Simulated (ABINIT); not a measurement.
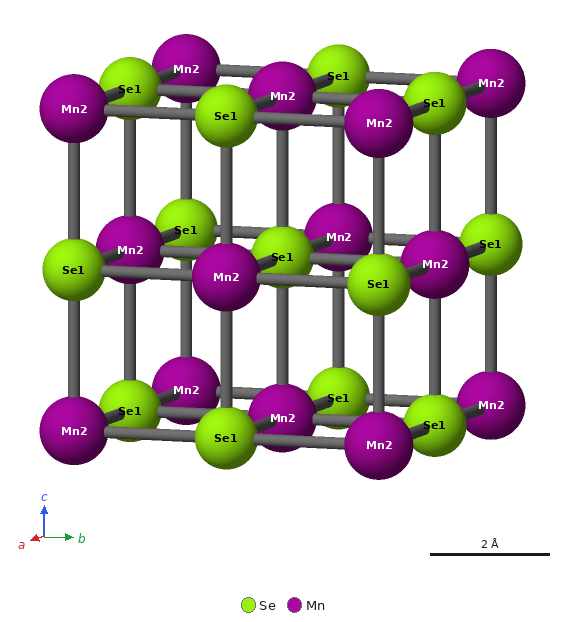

Fig. 1: The structure as given in the input (ball-and-stick view of the cell 4 times as large as that of the calculation, set on its symmetry axes, seen slightly off an axis; atoms are numbered from 1 in the order of the input). An atom can appear more than once, as a periodic image. Near neighbours in the periodic cell (some may lie outside the picture): Se has 6 Mn at 2.73 Å; Mn has 6 Se at 2.73 Å.

# MnSe: optical-spectrum calculation (part 1 of 2)

The run: optical-spectrum calculation of MnSe (Fm-3m, 2 atoms in the cell). Method and program: Kohn-Sham DFT of a periodic cell, LDA, PseudoDojo NC SR LDA v0.4.1 standard, spin-polarised (ABINIT 10.8.3).

The structure derives from a Materials Project entry.

## The program's output
```
.Version 10.8.3 of ABINIT
 DATASET    1 : space group Fm -3 m (#225); Bravais cF (face-center cubic)
================================================================================
 Values of the parameters that define the memory need for DATASET  1.
     intxc =       0    ionmov =       0      iscf =       7    lmnmax =       6
     lnmax =       6     mgfft =      48  mpssoang =       3    mqgrid =    3001
     natom =       2  nloc_mem =       1    nspden =       2   nspinor =       1
    nsppol =       2      nsym =      48    n1xccc =    2501    ntypat =       2
    occopt =       3   xclevel =       1
       mpw =        4131          nfft =      110592          nkpt =          28
================================================================================
================================================================================

 DATASET    2 : space group Fm -3 m (#225); Bravais cF (face-center cubic)
================================================================================
 Values of the parameters that define the memory need for DATASET  2.
     intxc =       0    ionmov =       0      iscf =      -3    lmnmax =       6
     lnmax =       6     mgfft =      48  mpssoang =       3    mqgrid =    3001
     natom =       2  nloc_mem =       1    nspden =       2   nspinor =       1
    nsppol =       2      nsym =      48    n1xccc =    2501    ntypat =       2
    occopt =       3   xclevel =       1
       mpw =        4131          nfft =      110592          nkpt =          28
================================================================================
================================================================================

 DATASET    3 : space group Fm -3 m (#225); Bravais cF (face-center cubic)
================================================================================
 Values of the parameters that define the memory need for DATASET  3.
     intxc =       0    ionmov =       0      iscf =       7    lmnmax =       6
     lnmax =       6     mgfft =      48  mpssoang =       3    mqgrid =    3001
     natom =       2  nloc_mem =       1    nspden =       2   nspinor =       1
    nsppol =       2      nsym =      48    n1xccc =    2501    ntypat =       2
    occopt =       3   xclevel =       1
       mpw =        4131          nfft =      110592          nkpt =          28
================================================================================
================================================================================

--------------------------------------------------------------------------------
------------- Echo of variables that govern the present computation ------------
--------------------------------------------------------------------------------
 -outvars: echo values of preprocessed input variables --------
            acell      1.8897261259E+00  1.8897261259E+00  1.8897261259E+00 Bohr
              amu      7.89600000E+01  5.49380500E+01
             ecut      4.60000000E+01 Hartree
           getden1          0
           getden2          1
           getden3          0
           getwfk1          0
           getwfk2          0
           getwfk3          2
             iscf1          7
             iscf2         -3
             iscf3          7
              ixc           7
           jdtset        1    2    3
         kptrlatt        6   -6    6     -6    6    6     -6   -6    6
          kptrlen      6.20047484E+01
            natom           2
            nband1         21
            nband2         28
            nband3         24
           nbdbuf1          0
           nbdbuf2          4
           nbdbuf3          0
           ndtset           3
            ngfft          48      48      48
             nkpt          28
           nspden           2
           nsppol           2
            nstep1         80
            nstep2        120
            nstep3         80
             nsym          48
           ntypat           2
           occopt           3
        optdriver1          0
        optdriver2          0
        optdriver3          8
           prtden1          1
           prtden2          0
           prtden3          1
        prtebands           0
           prteig           0
           prtevk1          0
           prtevk2          0
           prtevk3          1
            prtwf1          0
            prtwf2          1
            prtwf3          1
            rprim      0.0000000000E+00  2.7342916492E+00  2.7342916492E+00
                       2.7342916492E+00  0.0000000000E+00  2.7342916492E+00
                       2.7342916492E+00  2.7342916492E+00  0.0000000000E+00
           shiftk      5.00000000E-01  5.00000000E-01  5.00000000E-01
          spgroup         225
           spinat      0.0000000000E+00  0.0000000000E+00  0.0000000000E+00
                       0.0000000000E+00  0.0000000000E+00  4.0000000000E+00
           tolvrs1     1.00000000E-12
           tolvrs2     0.00000000E+00
           tolvrs3     0.00000000E+00
           tolwfr1     0.00000000E+00
           tolwfr2     1.00000000E-12
           tolwfr3     0.00000000E+00
           tsmear      1.83746611E-03 Hartree
            typat      1  2
         wfk_task1          0
         wfk_task2          0
         wfk_task3          7
           xangst      2.7342916492E+00  2.7342916492E+00  2.7342916492E+00
                       0.0000000000E+00  0.0000000000E+00  0.0000000000E+00
            xcart      5.1670623653E+00  5.1670623653E+00  5.1670623653E+00
                       0.0000000000E+00  0.0000000000E+00  0.0000000000E+00
             xred      5.0000000000E-01  5.0000000000E-01  5.0000000000E-01
                       0.0000000000E+00  0.0000000000E+00  0.0000000000E+00
            znucl       34.00000   25.00000

================================================================================

 chkinp: Checking input parameters for consistency, jdtset=   1.

 chkinp: Checking input parameters for consistency, jdtset=   2.

 chkinp: Checking input parameters for consistency, jdtset=   3.

================================================================================
== DATASET  1 ==================================================================

--- !DatasetInfo
iteration_state: {dtset: 1, }
dimensions: {natom: 2, nkpt: 28, mband: 21, nsppol: 2, nspinor: 1, nspden: 2, mpw: 4131, }
cutoff_energies: {ecut:  46.0, pawecutdg:  -1.0, }
electrons: {nelect:   3.10000000E+01, charge:   0.00000000E+00, occopt:   3.00000000E+00, tsmear:   1.83746611E-03, }
meta: {optdriver: 0, ionmov: 0, optcell: 0, iscf: 7, paral_kgb: 0, }
...

 Exchange-correlation functional for the present dataset will be:
  LDA: Perdew-Wang 92 LSD fit to Ceperley-Alder data - ixc=7
  J.P.Perdew and Y.Wang, PRB 45, 13244 (1992)

 Real(R)+Recip(G) space primitive vectors, cartesian coordinates (Bohr,Bohr^-1):
 R(1)=  0.0000000  5.1670624  5.1670624  G(1)= -0.0967668  0.0967668  0.0967668
 R(2)=  5.1670624  0.0000000  5.1670624  G(2)=  0.0967668 -0.0967668  0.0967668
 R(3)=  5.1670624  5.1670624  0.0000000  G(3)=  0.0967668  0.0967668 -0.0967668
 Unit cell volume ucvol=  2.7590598E+02 bohr^3
 Angles (23,13,12)=  6.00000000E+01  6.00000000E+01  6.00000000E+01 degrees

 getcut: wavevector=  0.0000  0.0000  0.0000  ngfft=  48  48  48
         ecut(hartree)=     46.000   => boxcut(ratio)=   2.15149

--- Pseudopotential description ------------------------------------------------
- pspini: atom type   1  psp file is ./Se.upf
  34.00000  16.00000  180309                  znucl, zion, pspdat
12 -1012 2 -1 1198                            pspcod,pspxc,lmax,lloc,mmax
     nproj     2     2     2

- pspini: atom type   2  psp file is ./Mn.upf
  25.00000  15.00000  201201                  znucl, zion, pspdat
12 -1012 2 -1 1430                            pspcod,pspxc,lmax,lloc,mmax
     nproj     2     2     2

   1.38611693E+03                                ecore*ucvol(ha*bohr**3)
--------------------------------------------------------------------------------

================================================================================

--- !BeginCycle
iteration_state: {dtset: 1, }
solver: {iscf: 7, nstep: 80, nline: 4, wfoptalg: 0, }
tolerances: {tolvrs: 1.00E-12, }
...

     iter   Etot(hartree)      deltaE(h)  residm     vres2   difmagsph maxmagsph
 ETOT  1  -229.44520882756    -2.294E+02 8.007E-01 8.265E+02 2.117E+00 2.117E+00
 ETOT  2  -226.75107391191     2.694E+00 9.405E-02 4.692E+04 1.038E+00 1.079E+00
 ETOT  3  -229.89280770380    -3.142E+00 7.497E-02 1.264E+03 2.060E+00 3.139E+00
 ETOT  4  -229.94809558559    -5.529E-02 5.829E-03 4.907E+02 2.860E-01 3.425E+00
 ETOT  5  -229.96101322248    -1.292E-02 2.313E-03 3.249E+02 1.080E-01 3.533E+00
 ETOT  6  -229.98445489400    -2.344E-02 1.934E-03 1.151E+01 4.184E-01 3.952E+00
 ETOT  7  -229.98510220560    -6.473E-04 3.976E-04 6.518E-01 6.162E-02 4.013E+00
 ETOT  8  -229.98512094884    -1.874E-05 7.150E-04 5.803E-01 2.669E-02 3.986E+00
 ETOT  9  -229.98514956996    -2.862E-05 1.068E-03 9.535E-02 1.712E-03 3.986E+00
 ETOT 10  -229.98515316537    -3.595E-06 8.096E-04 3.042E-02 1.263E-03 3.984E+00
 ETOT 11  -229.98515452422    -1.359E-06 3.076E-03 7.107E-03 1.256E-03 3.986E+00
 ETOT 12  -229.98515482666    -3.024E-07 9.790E-04 1.541E-03 7.094E-05 3.986E+00
 ETOT 13  -229.98515490810    -8.144E-08 2.998E-03 4.576E-05 6.424E-05 3.986E+00
 ETOT 14  -229.98515491090    -2.798E-09 5.103E-04 1.146E-07 2.792E-05 3.985E+00
 ETOT 15  -229.98515491091    -1.333E-11 1.252E-03 4.501E-09 5.464E-06 3.985E+00
 ETOT 16  -229.98515491091     6.253E-13 1.586E-04 4.212E-11 4.776E-06 3.985E+00
 ETOT 17  -229.98515491092    -8.470E-12 3.596E-04 1.636E-12 8.091E-08 3.985E+00
 ETOT 18  -229.98515491092     3.780E-12 9.338E-05 2.781E-13 6.105E-08 3.985E+00

 At SCF step   18       vres2   =  2.78E-13 < tolvrs=  1.00E-12 =>converged.

 Cartesian components of stress tensor (hartree/bohr^3)
  sigma(1 1)=  3.03032211E-04  sigma(3 2)=  0.00000000E+00
  sigma(2 2)=  3.03032211E-04  sigma(3 1)=  0.00000000E+00
  sigma(3 3)=  3.03032211E-04  sigma(2 1)=  0.00000000E+00

--- !ResultsGS
iteration_state: {dtset: 1, }
comment   : Summary of ground state results
lattice_vectors:
- [  0.0000000,   5.1670624,   5.1670624, ]
- [  5.1670624,   0.0000000,   5.1670624, ]
- [  5.1670624,   5.1670624,   0.0000000, ]
lattice_lengths: [   7.30733,    7.30733,    7.30733, ]
lattice_angles: [ 60.000,  60.000,  60.000, ] # degrees, (23, 13, 12)
lattice_volume:   2.7590598E+02
convergence: {deltae:  3.780E-12, res2:  2.781E-13, residm:  9.338E-05, diffor: null, }
etotal    :  -2.29985155E+02
entropy   :   0.00000000E+00
fermie    :   2.36265037E-01
cartesian_stress_tensor: # hartree/bohr^3
- [  3.03032211E-04,   0.00000000E+00,   0.00000000E+00, ]
- [  0.00000000E+00,   3.03032211E-04,   0.00000000E+00, ]
- [  0.00000000E+00,   0.00000000E+00,   3.03032211E-04, ]
pressure_GPa:  -8.9155E+00
xred      :
- [  5.0000E-01,   5.0000E-01,   5.0000E-01, Se]
- [  0.0000E+00,   0.0000E+00,   0.0000E+00, Mn]
cartesian_forces: # hartree/bohr
- [ -0.00000000E+00,  -0.00000000E+00,  -0.00000000E+00, ]
- [ -0.00000000E+00,  -0.00000000E+00,  -0.00000000E+00, ]
force_length_stats: {min:   0.00000000E+00, max:   0.00000000E+00, mean:   0.00000000E+00, }
...

 Integrated electronic and magnetization densities in atomic spheres:
 ------------------------------------------------------------------------------------------------------------
 Radius=ratsph(iatom), smearing ratsm=  0.0000. Diff(up-dn)=approximate z local magnetic moment.
    Atom    Radius    up_density   dn_density  Total(up+dn)  Diff(up-dn)
    1 Se   2.00000     6.673762     6.580856     13.254618     0.092906
    2 Mn   2.00000     8.381798     4.396305     12.778103     3.985492
 ------------------------------------------------------------------------------------------------------------
  Sum:                15.055560    10.977161     26.032721     4.078398
 Total magnetization (from the atomic spheres):                4.078398
 Total magnetization (exact up - dn):                          4.676518

================================================================================

 ----iterations are completed or convergence reached----

 Mean square residual over all n,k,spin=   24.621E-08; max=  93.378E-06
 reduced coordinates (array xred) for    2 atoms
       0.500000000000      0.500000000000      0.500000000000
       0.000000000000      0.000000000000      0.000000000000
 rms dE/dt=  0.0000E+00; max dE/dt=  0.0000E+00; dE/dt below (all hartree)
    1       0.000000000000      0.000000000000      0.000000000000
    2       0.000000000000      0.000000000000      0.000000000000

 cartesian coordinates (angstrom) at end:
    1      2.73429164920000     2.73429164920000     2.73429164920000
    2      0.00000000000000     0.00000000000000     0.00000000000000

 cartesian forces (hartree/bohr) at end:
    1     -0.00000000000000    -0.00000000000000    -0.00000000000000
    2     -0.00000000000000    -0.00000000000000    -0.00000000000000
 frms,max,avg= 0.0000000E+00 0.0000000E+00   0.000E+00  0.000E+00  0.000E+00 h/b
```

Run time: the ABINIT run behind this (2 atoms in its input) needed 14 min on one thread of AMD EPYC 7R43 (Zen 3). The host was shared with other jobs, which can slow a run.
